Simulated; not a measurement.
System: ZnS, space group P6_3mc (No. 186), 12 atoms in the cell.

```cif
data_structure
_symmetry_space_group_name_H-M 'P 1'
_symmetry_Int_Tables_number 1
_cell_length_a 3.8120
_cell_length_b 3.8120
_cell_length_c 18.6900
_cell_angle_alpha 90.000
_cell_angle_beta 90.000
_cell_angle_gamma 120.000
_cell_volume 235.20
loop_
_atom_site_label
_atom_site_type_symbol
_atom_site_fract_x
_atom_site_fract_y
_atom_site_fract_z
_atom_site_occupancy
Zn1 Zn 0.33333 0.66667 0.83333 1
Zn2 Zn 0.66667 0.33333 0.33333 1
Zn3 Zn 0.66667 0.33333 0.66667 1
Zn4 Zn 0.33333 0.66667 0.16667 1
Zn5 Zn 0.00000 0.00000 0.50000 1
Zn6 Zn 0.00000 0.00000 0.00000 1
S1 S 0.33333 0.66667 0.95833 1
S2 S 0.66667 0.33333 0.45833 1
S3 S 0.66667 0.33333 0.79167 1
S4 S 0.33333 0.66667 0.29167 1
S5 S 0.00000 0.00000 0.62500 1
S6 S 0.00000 0.00000 0.12500 1
```

revPBE, built-in PAW, no spin polarisation, no spin-orbit coupling, 8×8×2 k mesh, 420 eV cutoff, Fermi-Dirac smearing of 0.05 eV.

What does the calculation give for the electronic structure? The path is Γ–M–K–Γ–A–L–H–A|L–M|K–H.

A semiconductor. The gap along this path is 2.29 eV and direct: both edges lie at Γ. At A the top valence band lies only 0.07 eV lower. Two bands meet at the valence-band top at Γ: it is doubly degenerate (spin aside). The next level lies only 0.02 eV lower. The top valence band spans 1.5 eV and the lowest conduction band 2.5 eV. The direct gaps are 4.41 eV at M, 2.29 eV at Γ and 4.45 eV at L.

The cell's inner coordinates are idealised or old. The PAW data sets were made with another functional. LDA, GGA and most meta-GGA functionals understate gaps. The cell is at 4 GPa in this functional.

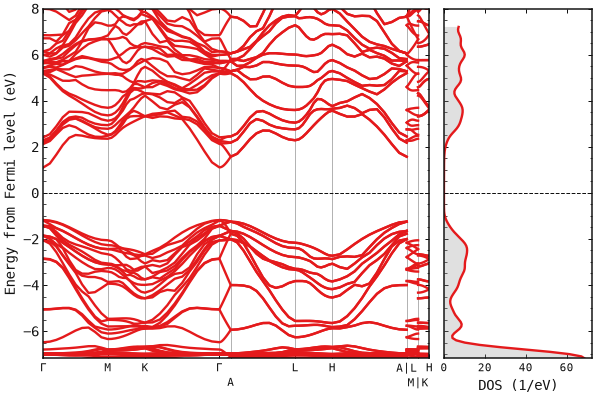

Band structure and density of states. Energies are counted from the Fermi level. The DOS curve is built from the levels of the k mesh with Gaussians 0.55 eV wide, which also blur the band edges; ripples of that width can come from the mesh.

The revPBE band structure behind this (12 atoms in its input) took 80 s (wall time) on 2 threads of Arm Neoverse V2, with a peak memory of 1.2 GiB. Command: `dft run input.yaml --threads 2 --pin off --max-ram 5120MiB --backend cpu --events-out ev --progress --plain --runs-dir out`. The host was shared, and the program was a development build.
